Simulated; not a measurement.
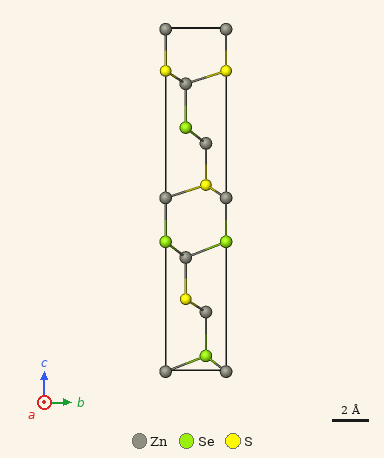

The image is a ball-and-stick drawing of a crystal, viewed along the a axis. The edges of the conventional unit cell are marked.

The lattice constants are a = 3.908 Å, b = 3.908 Å, c = 19.162 Å, α = 90.00°, β = 90.00°, γ = 120.00°.

The composition is Zn$_{2}$SeS.

> Identify the Bravais lattice.

Rhombohedral (trigonal R) lattice; the crystal system is trigonal.

> To which atoms is each Se bonded?

Each Se has four Zn in a tetrahedral arrangement at about 2.4 Å.

> How many neighbours does S have, and of what kind?

Four Zn in a tetrahedral arrangement at about 2.3 Å.

> What kind of network do the bonds form?

The bonds build a three-dimensional framework.

The cell started as a structure listed in the Materials Project. A relaxation with the program, DFT, r2SCAN, plane waves, PAW gave the geometry drawn.

Run time: the r2SCAN relaxation behind this (4 atoms in its input) took 2.4 min on 2 threads of Arm Neoverse N1, with a peak memory of 0.66 GiB. The host was shared with other jobs. The program was a development build.
